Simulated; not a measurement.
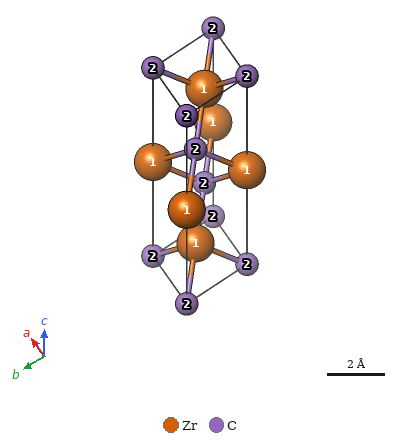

Figure 1. The structure as given in the input (ball-and-stick view of the cell 3 times as large as that of the calculation, set on its symmetry axes, seen at an oblique angle; atoms are numbered from 1 in the order of the input).

Band-structure calculation of ZrC

The run: band-structure calculation of ZrC (R-3m, 2 atoms in the cell). Method and program: DFT, PBEsol, all-electron LAPW, scalar-relativistic, no spin polarisation.

The structure derives from an entry of the Crystallography Open Database. It belongs to a series of runs on one base structure; here: equal xy, yz and zx shear strains of -3 %. Figures and captions count atoms from 1; the log counts them from 0 in places.

### Log
```
LAPW: plane waves up to 8.852 Å⁻¹, error target 2.5e-4 eV per atom; small_component_spin mean_spin; C in spheres of 1.052 Å, 6 of its electrons in bands, Dirac shells []; Zr in spheres of 1.298 Å, 30 of its electrons in bands, Dirac shells [] (how accurate: hamiltonian.pseudopotentials.lapw.basis_error, Limitations)
Engine: dft, aarch64-unknown-linux-gnu
Pseudopotentials: kind: all_electron
Pseudopotential: Zr, LAPW, valence charge 30, lapw/all_electron/scalar/gaussian/Zr, Koelling and Harmon's equation, gaussian nucleus
Pseudopotential: C, LAPW, valence charge 6, lapw/all_electron/scalar/gaussian/C, Koelling and Harmon's equation, gaussian nucleus
Functional definition: PBEsol
  exchange = pbesol_x
  correlation = pbesol_c
Crystal: 2 atoms, lattice volume = 25.945 Å³
Basis set: ecut = 298.57412364236166 eV, 319 PW (Γ), exchange–correlation at level 2
Bands: 22, of which v1, the nominal top of the filled ones, is band 18 counted from 1 (17 counted from 0)
Symmetry: 12 space group operations
Space group: R-3m (ITA 166), of the structure as read, at distance tolerance 3.0e-5 Å
k-points: 344 of 3375
Non-local potential: Zr, projectors of the file, none
Non-local potential: C, projectors of the file, none
Initial density: superposition of atomic densities (chi_scale 0.1, normalization cell, long waves kept (reshape's long-wave potential 0.00 eV rms))
Initial wavefunctions: plane waves of lowest kinetic energy (no species holds an atomic orbital)
Functional: x = pbesol(κ = 0.804, μ = 0.12345679012345678), c = pbesol(β = 0.046)
iter 1 solved again at ethr=1.43e-2 eV; its pass at ethr=1.00e-1 eV (dr2=5.14e0 eV) is discarded
SCF iter   1: F=—  HF=-98908.108229 eV  |F-HF|=—  |Δ(HF+E_count)|=         —  Δρ=1.17e-1  dr2=5.14e0  ethr=1.43e-2  ⟨swp⟩=2.0  Hψ=50208  notcnv=0
preconditioner: auto → Kerker (q_TF=auto, 2.881 Å⁻¹)  [metal: Δε(μ)=0.105 eV  Ē_g=18.228 eV  σ=0.050 eV  W_gap=0.41  n_scr=14 (ndim 8)  ℏωp=27.3 eV  f_vac=0.000  D(μ)=0.08/eV (n_scr^D=0)]
iter 2 solved again at ethr=1.86e-4 eV; its pass at ethr=1.43e-2 eV (dr2=6.71e-2 eV) is discarded
SCF iter   2: F=—  HF=-98906.388723 eV  |F-HF|=—  |Δ(HF+E_count)|=    1.72e0  Δρ=1.90e-2  dr2=6.68e-2  ethr=1.86e-4  ⟨swp⟩=2.0  Hψ=38179  notcnv=0
SCF iter   3: F=—  HF=-98906.379714 eV  |F-HF|=—  |Δ(HF+E_count)|=         —  Δρ=2.45e-2  dr2=2.32e-1  ethr=1.86e-4  ⟨swp⟩=2.8  Hψ=25190  notcnv=0
the basis was enlarged: its passes take 272.4 KiB over the memory plan, 1 of 1 planned eigensolver slots
SCF iter   4: F=—  HF=-98906.357793 eV  |F-HF|=—  |Δ(HF+E_count)|=   2.19e-2  Δρ=3.05e-3  dr2=8.94e-4  ethr=1.86e-4  ⟨swp⟩=2.0  Hψ=24650  notcnv=0
SCF iter   5: F=—  HF=-98906.356045 eV  |F-HF|=—  |Δ(HF+E_count)|=   1.75e-3  Δρ=1.31e-3  dr2=2.70e-4  ethr=2.48e-6  ⟨swp⟩=2.5  Hψ=23653  notcnv=0
SCF iter   6: F=—  HF=-98906.355771 eV  |F-HF|=—  |Δ(HF+E_count)|=   2.74e-4  Δρ=5.39e-4  dr2=1.02e-4  ethr=7.50e-7  ⟨swp⟩=2.2  Hψ=23510  notcnv=0
SCF iter   7: F=—  HF=-98906.355748 eV  |F-HF|=—  |Δ(HF+E_count)|=   2.29e-5  Δρ=2.13e-4  dr2=1.40e-5  ethr=2.84e-7  ⟨swp⟩=2.0  Hψ=23422  notcnv=0
SCF iter   8: F=—  HF=-98906.355747 eV  |F-HF|=—  |Δ(HF+E_count)|=   1.57e-6  Δρ=6.82e-5  dr2=1.66e-6  ethr=3.89e-8  ⟨swp⟩=2.0  Hψ=23421  notcnv=0
SCF iter   9: F=—  HF=-98906.355746 eV  |F-HF|=—  |Δ(HF+E_count)|=   5.28e-7  Δρ=2.52e-5  dr2=2.07e-7  ethr=4.62e-9  ⟨swp⟩=2.0  Hψ=23421  notcnv=0
SCF iter  10: F=-98906.355746 eV  HF=-98906.355746 eV  |F-HF|=3.74e-9  |Δ(HF+E_count)|=   6.28e-8  Δρ=4.15e-6  dr2=4.93e-9  ethr=5.76e-10  ⟨swp⟩=2.0  Hψ=23421  notcnv=0
SCF 1 converged in 10 iterations: F = -98906.355746 eV  dr2 = 4.93e-9
```

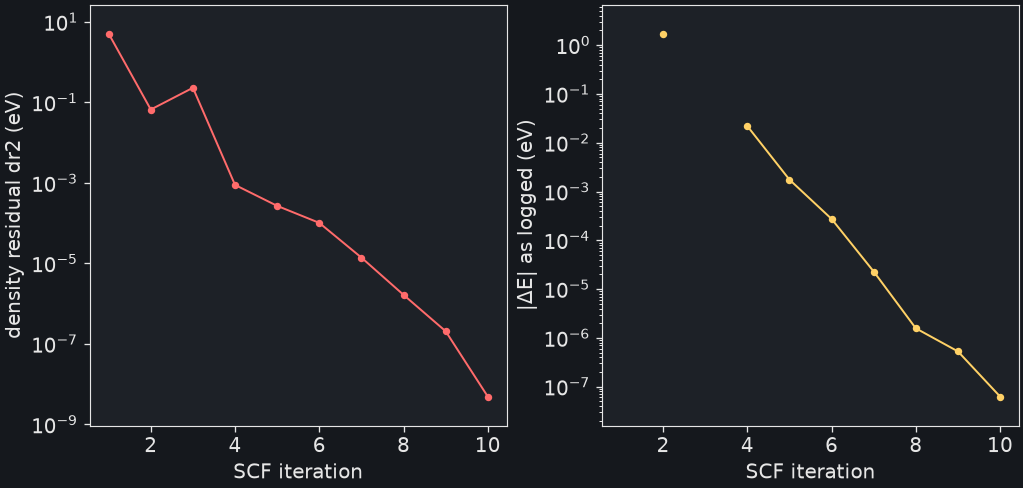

Figure 2. Convergence of the self-consistent field: density residual dr2 and size of the energy change against the SCF iteration. The residual comes down, with one marked jump up, by a factor of about 3, at step 3.

```
NSCF: frozen V_eff on 41 k-points
SCF converged after 10 iterations
Free energy (F): -98906.355746 eV
Harris-Foulkes:  -98906.355746 eV  (|F-HF|=3.74e-9)
Internal energy: -98906.353081 eV  (E = F + TS)
E sigma→0 (E₀):  -98906.354414 eV
Entropy (-TS):   -0.002665 eV (-1.332 meV/atom)
Fermi energy:    16.414236 eV
--- Per-component energies (eV) ---
  E_band       = -4557.966898
  E_kinetic    = 102112.072355
  E_xc         = -3197.921698
  E_electrostatic = -197820.503738  (all electrons and nuclei)
  E_smearing   = -0.002665  (= −TS)
  E_closure    = 0.000000  (closes the sum)
  E_atoms      = -98887.051451  (free atoms, spherical and without spin; not in F)
  Σ components = -98906.355746   (vs F -98906.355746, Δ=0.00e0)
  Basis errors (estimates in eV, not in F): energy 8.3e-5 per atom: plane waves 7.6e-5 (4.3e-5 summed), levels above the bands 2.4e-28, relativity 7.7e-9, radial functions 7.1e-6, core shells 5.2e-13; eigenvalues (radial functions only) 5.4e-7; not estimated: angular momenta, meshes, grids; target (lapw.basis_error) 2.5e-4; muffin-tin radii C 1.052 Å, Zr 1.298 Å
--- Forces (eV/Å), atoms counted from 1 ---
  atom   1  Zr    -0.00000000    -0.00000000     0.00000000
  atom   2  C     -0.00000000     0.00000000    -0.00000000
  max |Σ_I F_I| component: 6.05e-30 eV/Å
--- Stress (GPa, compression-positive) ---
       -4.366800       4.357723       4.357723
        4.357723      -4.366800       4.357723
        4.357723       4.357723      -4.366800
  P = ⅓ Tr σ = -4.3668 GPa (-43.668 kbar)
--- Band table (eV; the first three rows and the last of 344) ---
  k-point 0: bands = ["-380.9212", "-294.0514", "-294.0489", "-294.0489", "-246.9122", "-151.4875", "-151.4856", "-151.4856", "-151.4729", "-151.4729", "-31.5644", "-9.3189", "-9.3189", "-9.2704", "5.1185", "17.2528", "17.2528", "17.2791", "17.2791", "17.5414", "17.8492", "19.2415"]
  k-point 1: bands = ["-380.9212", "-294.0514", "-294.0489", "-294.0489", "-246.9122", "-151.4875", "-151.4856", "-151.4856", "-151.4729", "-151.4729", "-31.5602", "-9.3556", "-9.3214", "-9.2776", "5.2198", "16.4227", "16.6163", "16.9467", "17.5717", "17.8544", "18.1180", "19.7906"]
  k-point 2: bands = ["-380.9212", "-294.0514", "-294.0489", "-294.0489", "-246.9122", "-151.4875", "-151.4856", "-151.4856", "-151.4729", "-151.4729", "-31.5482", "-9.4647", "-9.3282", "-9.2908", "5.5122", "15.4155", "15.7928", "16.1367", "17.8837", "18.2276", "18.5251", "20.9057"]
  k-point 343: bands = ["-380.9212", "-294.0514", "-294.0489", "-294.0489", "-246.9122", "-151.4875", "-151.4856", "-151.4856", "-151.4729", "-151.4729", "-31.4407", "-10.1909", "-9.4475", "-9.4281", "8.2742", "11.1871", "13.2729", "13.3212", "20.8134", "21.0551", "21.7812", "23.2223"]
```

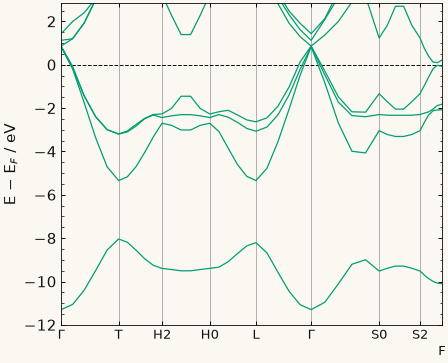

Figure 3. Band structure along Γ–T–H2–H0–L–Γ–S0–S2–F, with energies from the Fermi level. Bands cross the Fermi level: a metal at this level of theory.

This output came from the following input.

### Input file
```yaml
crystal:
  lattice:
    - [-0.0705063, 2.31495685, 2.31495685]
    - [2.31495685, -0.0705063, 2.31495685]
    - [2.31495685, 2.31495685, -0.0705063]
  atoms:
    - { symbol: Zr, position: [0.5, 0.5, 0.5] }
    - { symbol: C, position: [0.0, 0.0, 0.0] }
kpoints:
  mp_grid: { grid: [15, 15, 15] }
  band_path:
    path:
      - [0.0, 0.0, 0.0]
      - [0.5, 0.5, 0.5]
      - [0.2579113083, 0.5, 0.7420886917]
      - [-0.2579113083, 0.2579113083, 0.5]
      - [0.0, 0.0, 0.5]
      - [0.0, 0.0, 0.0]
      - [-0.3789556542, 0.0, 0.3789556542]
      - [0.0, 0.3789556542, 0.6210443458]
      - [0.0, 0.5, 0.5]
    npoints: 5
scf:
  occupations: { method: fermi_dirac, width: 0.05 }
hamiltonian:
  xc: pbesol
  pseudopotentials: { kind: all_electron, lapw: { basis_error: 0.00025 } }
output:
  forces: true
  stress: true
  eigenvalues: true
```

Command:
```bash
dft run input.yaml --threads 1 --pin off --max-ram 3072MiB --backend cpu --events-out ev --progress --plain --runs-dir out
```

### Summary

| quantity | value |
| --- | --- |
| outcome | converged |
| space group (tolerance 0.01 Å) | R-3m (166) |
| electrons in bands (core shells apart) | 36 |
| free energy | −98906.3557 eV |
| Fermi energy | 16.414 eV |
| pressure | −4.37 GPa |
| electronic character | metal |
| largest force (length of the vector) | under 0.001 eV/Å |
| hardware | 1 thread of Arm Neoverse V2, 112 GiB of memory available, shared host |
| wall time | 60 s |
| peak memory | 0.89 GiB |
